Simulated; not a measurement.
# TiO2: one change and its effect

System: TiO2 (9 atoms in the cell).
Method of run 1: Kohn-Sham DFT of a periodic cell, PBE, built-in PAW, no spin polarisation.

The structure derives from a Materials Project entry. Text and figures count atoms from 1; the logs count them from 0 in places.

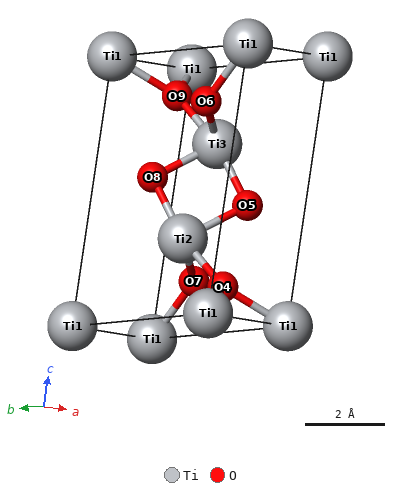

**Figure 1.** The starting structure (ball-and-stick view of the cell of the calculation, seen at an oblique angle; atoms are numbered from 1 in the order of the input). An atom can appear more than once, as a periodic image. Near neighbours in the periodic cell (some may lie outside the picture): Ti has 6 O at 1.95 to 1.98 Å; O has 3 Ti at 1.95 to 1.98 Å.

## The input, run 1
```yaml
crystal:
  lattice:
    - [2.9682645463, 0.0, 0.0]
    - [0.0002080834, 4.7076067549, 0.0]
    - [1.4835696211, 0.242353462, 7.0834647979]
  atoms:
    - { symbol: Ti, position: [0.00337187, 0.00038881, 0.00070319] }
    - { symbol: Ti, position: [0.34464021, 0.48025965, 0.31695987] }
    - { symbol: Ti, position: [0.66170814, 0.52047436, 0.68449636] }
    - { symbol: O, position: [0.44003816, 0.18543769, 0.1285388] }
    - { symbol: O, position: [0.77792634, 0.29772875, 0.45187807] }
    - { symbol: O, position: [0.10123624, 0.30895342, 0.80624322] }
    - { symbol: O, position: [0.90649721, 0.69183699, 0.19517157] }
    - { symbol: O, position: [0.22940715, 0.70300728, 0.54951473] }
    - { symbol: O, position: [0.56802567, 0.81530006, 0.87282718] }
hamiltonian:
  xc: pbe
  pseudopotentials: { kind: paw }
kpoints:
  mp_grid: { grid: [9, 6, 4] }
scf:
  occupations: { method: fermi_dirac, width: 0.05 }
output:
  forces: true
  stress: true
  eigenvalues: true
relax:
  f_tol: 0.01
  max_steps: 40
  cell: { stress_tol: 0.05 }
```

Command:
```bash
dft run input.yaml --threads 4 --pin off --max-ram 11264MiB --backend cpu --events-out ev --progress --plain --runs-dir out
```

Hardware: 4 threads of Arm Neoverse V2, 24 GiB of memory available, shared host.

## Output, shortened to warnings, some set-up lines, iterations and results (run 1)
```
Basis set: ecut = 420 eV, 1911 PW (Γ), exchange–correlation on 40×64×100 points (8 copies of the dense FFT grid, shifted against one another)
Symmetry: 1 space group operations
k-points: 110 of 216 (time reversal used)
Initial density: superposition of atomic densities (neutral atoms: chi_scale 0, normalization atom), corrected by the library's trained network
[...]
SCF iter   1: F=—  HF=-10915.746473 eV  |F-HF|=—  |Δ(HF+E_count)|=         —  Δρ=3.34e-3  dr2=8.35e-3  ethr=1.77e-3  ⟨swp⟩=5.2  Hψ=19471  notcnv=0
SCF iter   2: F=—  HF=-10915.747031 eV  |F-HF|=—  |Δ(HF+E_count)|=   5.57e-4  Δρ=1.86e-3  dr2=1.71e-3  ethr=1.16e-5  ⟨swp⟩=2.4  Hψ=7913  notcnv=0
SCF iter   3: F=—  HF=-10915.747392 eV  |F-HF|=—  |Δ(HF+E_count)|=   3.61e-4  Δρ=9.42e-4  dr2=6.54e-4  ethr=2.38e-6  ⟨swp⟩=2.0  Hψ=6744  notcnv=0
SCF iter   4: F=—  HF=-10915.747525 eV  |F-HF|=—  |Δ(HF+E_count)|=   1.33e-4  Δρ=2.39e-4  dr2=7.39e-5  ethr=9.09e-7  ⟨swp⟩=2.0  Hψ=6629  notcnv=0
SCF iter   5: F=—  HF=-10915.747592 eV  |F-HF|=—  |Δ(HF+E_count)|=   6.69e-5  Δρ=1.23e-4  dr2=1.42e-5  ethr=1.03e-7  ⟨swp⟩=2.0  Hψ=6721  notcnv=0
[... 234 lines ...]
SCF iter   4: F=—  HF=-10915.774166 eV  |F-HF|=—  |Δ(HF+E_count)|=   1.14e-6  Δρ=7.79e-7  dr2=5.33e-10  ethr=1.26e-11  ⟨swp⟩=2.0  Hψ=7565  notcnv=0
SCF iter   5: F=—  HF=-10915.774166 eV  |F-HF|=—  |Δ(HF+E_count)|=   1.12e-9  Δρ=4.10e-7  dr2=2.38e-10  ethr=1.00e-12  ⟨swp⟩=2.0  Hψ=7171  notcnv=0
SCF iter   6: F=-10915.774166 eV  HF=-10915.774166 eV  |F-HF|=2.73e-11  |Δ(HF+E_count)|=  1.46e-11  Δρ=1.96e-7  dr2=7.76e-11  ethr=1.00e-12  ⟨swp⟩=3.2  Hψ=17646  notcnv=0
SCF 25 converged in 6 iterations: F = -10915.774166 eV  dr2 = 7.76e-11
relax step  25: F+E_penalty+E_count = -10915.77416588 eV  Δ(F+E_penalty+E_count) = -7.718e-4 eV  max|allowed force component| = 2.902e-3 eV/Å  Δτ_max = 0.0000 Å  P = +0.011 …
basis re-selected at this cell: Δ(F+E_penalty+E_count) = -7.718e-4 eV, ΔP = +0.007 GPa vs the last step (what re-selecting the basis moved, of the pressure what is left beyond the Pulay correction that the steps carried, after the strain that the cell walked since its last selection, with what the …
SCF converged after 6 iterations
Free energy (F): -10915.774166 eV
Harris-Foulkes:  -10915.774166 eV  (|F-HF|=2.73e-11)
Internal energy: -10915.774166 eV  (E = F + TS)
E sigma→0 (E₀):  -10915.774166 eV
Fermi energy:    8.718060 eV
--- Per-component energies (eV) ---
  E_band       = -674.756573
  E_kinetic    = 1866.379456
  E_local      = -5314.553280  (includes V_loc(G=0)·N_el)
  E_nonlocal   = 294.744775
  E_hartree    = 2063.141727
  E_xc         = -738.232966
  E_vxc        = -934.819123  (∫ρ·V_xc dr)
  E_paw        = -4082.290723  (= ΣΔE_a)
  E_vpaw       = -712.807426  (= ΣTr[D̂ρ^β])
  E_aug_tail   = 0.015334  (compensation charges beyond the density's cutoff)
  E_ewald      = -5004.978488
  E_smearing   = -0.000000  (= −TS)
  E_closure    = 0.000000  (closes the sum)
  Σ components = -10915.774166   (vs F -10915.774166, Δ=0.00e0)
--- Forces (eV/Å), atoms counted from 1 ---
  atom   1  Ti     0.00007689     0.00003304     0.00002598
  atom   2  Ti    -0.00009029    -0.00019922     0.00290149
  atom   3  Ti     0.00006735     0.00009414    -0.00283666
  atom   4  O      0.00000733    -0.00067343     0.00017678
  atom   5  O      0.00001579    -0.00039275     0.00117444
  atom   6  O     -0.00003899    -0.00123243    -0.00048110
  atom   7  O     -0.00000491     0.00125325     0.00051946
  atom   8  O     -0.00003363     0.00047257    -0.00123236
  atom   9  O     -0.00000012     0.00064518    -0.00024846
  max |Σ_I F_I| component: 5.73e-7 eV/Å
--- Stress (GPa, compression-positive) ---
       -0.005419      -0.000036       0.000110
       -0.000036       0.027902      -0.011232
        0.000110      -0.011232       0.009108
  P = ⅓ Tr σ = 0.0105 GPa (0.105 kbar)
--- Relaxed structure (23 steps of the walk, 21 accepted, 2 SCFs on fresh bases) ---
  F+E_penalty+E_count = -10915.77416588 eV   max|allowed force component| = 2.902e-3 eV/Å   (the final SCF, on the basis selected at the relaxed cell)
  cell:  # Å, volume = 101.3623 Å³
    - [2.978833095868099, -7.371303230728474e-5, 0.00012799687767584293]
[...]
```

For run 2 the input was changed thus:
```diff
+  dispersion: d3bj
```

How does run 2 compare with run 1?

The total energies belong to different models, so their difference says nothing on which is more stable or more accurate. The gap on the mesh goes from 2.32 to 2.26 eV. The volume per atom goes from 11.26 to 10.97 Å³. The SCF takes 41 iterations over all geometry steps against 194. On the same kind of shared host run 2 took about 0.23 times as long.

## Output, shortened to warnings, some set-up lines, iterations and results (run 2)
```
Basis set: ecut = 420 eV, 1911 PW (Γ), exchange–correlation on 40×64×100 points (8 copies of the dense FFT grid, shifted against one another)
Symmetry: 1 space group operations
k-points: 110 of 216 (time reversal used)
Initial density: superposition of atomic densities (neutral atoms: chi_scale 0, normalization atom), corrected by the library's trained network
[...]
SCF iter   1: F=—  HF=-10917.837067 eV  |F-HF|=—  |Δ(HF+E_count)|=         —  Δρ=3.34e-3  dr2=8.35e-3  ethr=1.77e-3  ⟨swp⟩=5.2  Hψ=19471  notcnv=0
SCF iter   2: F=—  HF=-10917.837624 eV  |F-HF|=—  |Δ(HF+E_count)|=   5.57e-4  Δρ=1.86e-3  dr2=1.71e-3  ethr=1.16e-5  ⟨swp⟩=2.4  Hψ=7913  notcnv=0
SCF iter   3: F=—  HF=-10917.837985 eV  |F-HF|=—  |Δ(HF+E_count)|=   3.61e-4  Δρ=9.42e-4  dr2=6.54e-4  ethr=2.38e-6  ⟨swp⟩=2.0  Hψ=6744  notcnv=0
SCF iter   4: F=—  HF=-10917.838118 eV  |F-HF|=—  |Δ(HF+E_count)|=   1.33e-4  Δρ=2.39e-4  dr2=7.39e-5  ethr=9.09e-7  ⟨swp⟩=2.0  Hψ=6629  notcnv=0
SCF iter   5: F=—  HF=-10917.838185 eV  |F-HF|=—  |Δ(HF+E_count)|=   6.69e-5  Δρ=1.23e-4  dr2=1.42e-5  ethr=1.03e-7  ⟨swp⟩=2.0  Hψ=6721  notcnv=0
[... 43 lines ...]
SCF iter   4: F=—  HF=-10917.841079 eV  |F-HF|=—  |Δ(HF+E_count)|=   1.69e-7  Δρ=1.12e-6  dr2=4.87e-10  ethr=8.96e-11  ⟨swp⟩=2.0  Hψ=6645  notcnv=0
SCF iter   5: F=—  HF=-10917.841079 eV  |F-HF|=—  |Δ(HF+E_count)|=   2.04e-9  Δρ=4.07e-7  dr2=1.18e-10  ethr=1.00e-12  ⟨swp⟩=5.9  Hψ=18910  notcnv=0
SCF iter   6: F=-10917.841079 eV  HF=-10917.841079 eV  |F-HF|=4.91e-11  |Δ(HF+E_count)|=  3.86e-10  Δρ=1.62e-7  dr2=2.82e-11  ethr=1.00e-12  ⟨swp⟩=4.0  Hψ=15363  notcnv=0
SCF 6 converged in 6 iterations: F = -10917.841079 eV  dr2 = 2.82e-11
relax step   6: F+E_penalty+E_count = -10917.84107890 eV  Δ(F+E_penalty+E_count) = +1.065e-3 eV  max|allowed force component| = 7.285e-3 eV/Å  Δτ_max = 0.0000 Å  P = -0.025 …
basis re-selected at this cell: Δ(F+E_penalty+E_count) = +1.065e-3 eV, ΔP = -0.019 GPa vs the last step (what re-selecting the basis moved, of the pressure what is left beyond the Pulay correction that the steps carried, after the strain that the cell walked since its last selection, with what the …
SCF converged after 6 iterations
Free energy (F): -10917.841079 eV
Harris-Foulkes:  -10917.841079 eV  (|F-HF|=4.91e-11)
Internal energy: -10917.841079 eV  (E = F + TS)
E sigma→0 (E₀):  -10917.841079 eV
Fermi energy:    9.106399 eV
--- Per-component energies (eV) ---
  E_band       = -648.965776
  E_kinetic    = 1869.985504
  E_local      = -5184.720755  (includes V_loc(G=0)·N_el)
  E_nonlocal   = 294.818242
  E_hartree    = 2010.223060
  E_xc         = -739.156032
  E_vxc        = -936.093997  (∫ρ·V_xc dr)
  E_paw        = -4082.779050  (= ΣΔE_a)
  E_vpaw       = -713.416220  (= ΣTr[D̂ρ^β])
  E_aug_tail   = 0.015353  (compensation charges beyond the density's cutoff)
  E_ewald      = -5084.130896
  E_disp       = -2.096503  (pairwise vdW)
  E_smearing   = -0.000000  (= −TS)
  E_closure    = 0.000000  (closes the sum)
  Σ components = -10917.841079   (vs F -10917.841079, Δ=0.00e0)
--- Forces (eV/Å), atoms counted from 1 ---
  atom   1  Ti     0.00010228     0.00003126    -0.00001861
  atom   2  Ti    -0.00017169    -0.00131619     0.00546259
  atom   3  Ti     0.00008568     0.00143075    -0.00539542
  atom   4  O     -0.00000849    -0.00426255    -0.00716484
  atom   5  O      0.00005137     0.00019798    -0.00334801
  atom   6  O     -0.00005521    -0.00728472     0.00433919
  atom   7  O      0.00006154     0.00719619    -0.00427037
  atom   8  O      0.00000001    -0.00027033     0.00326008
  atom   9  O     -0.00006548     0.00427848     0.00713526
  max |Σ_I F_I| component: 8.48e-7 eV/Å
--- Stress (GPa, compression-positive) ---
       -0.049409       0.000484       0.000904
        0.000484      -0.031923      -0.011540
        0.000904      -0.011540       0.006518
  P = ⅓ Tr σ = -0.0249 GPa (-0.249 kbar)
--- Relaxed structure (5 steps of the walk, 5 accepted, 1 SCFs on fresh bases) ---
  F+E_penalty+E_count = -10917.84107890 eV   max|allowed force component| = 7.285e-3 eV/Å   (the final SCF, on the basis selected at the relaxed cell)
  cell:  # Å, volume = 98.7333 Å³
[...]
```

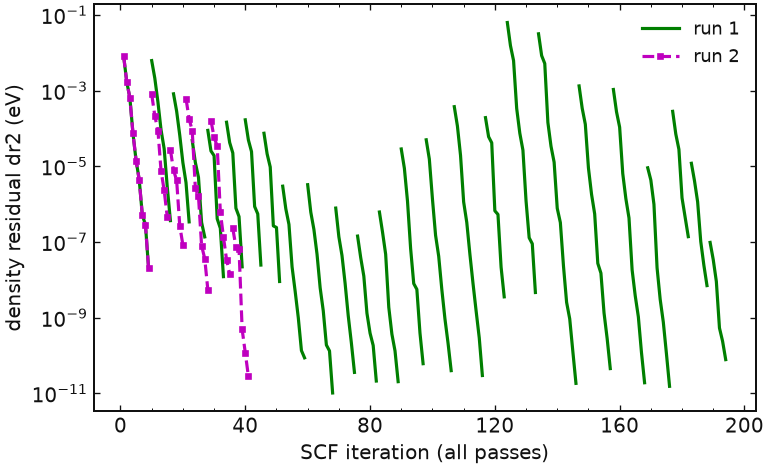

**Figure 2.** Convergence of the two runs: density residual dr2 against the SCF iteration. A break in a curve parts two SCF passes. Run 1 takes 194 iterations in all, and run 2 takes 41.

## The two runs side by side

| quantity | run 1 | run 2 |
| --- | --- | --- |
| outcome | converged | converged |
| free energy per atom (eV) | −1212.8638 | −1213.0935 |
| gap on the mesh (eV) | 2.32 | 2.26 |
| pressure (GPa) | 0.01 | −0.02 |
| volume per atom (Å³) | 11.26 | 10.97 |
| largest force (eV/Å) | 0.003 | 0.008 |
| SCF iterations | 194 | 41 |
| irreducible k-points | 110 | 110 |
| wall time (shared host) | 5.3 min | 73 s |
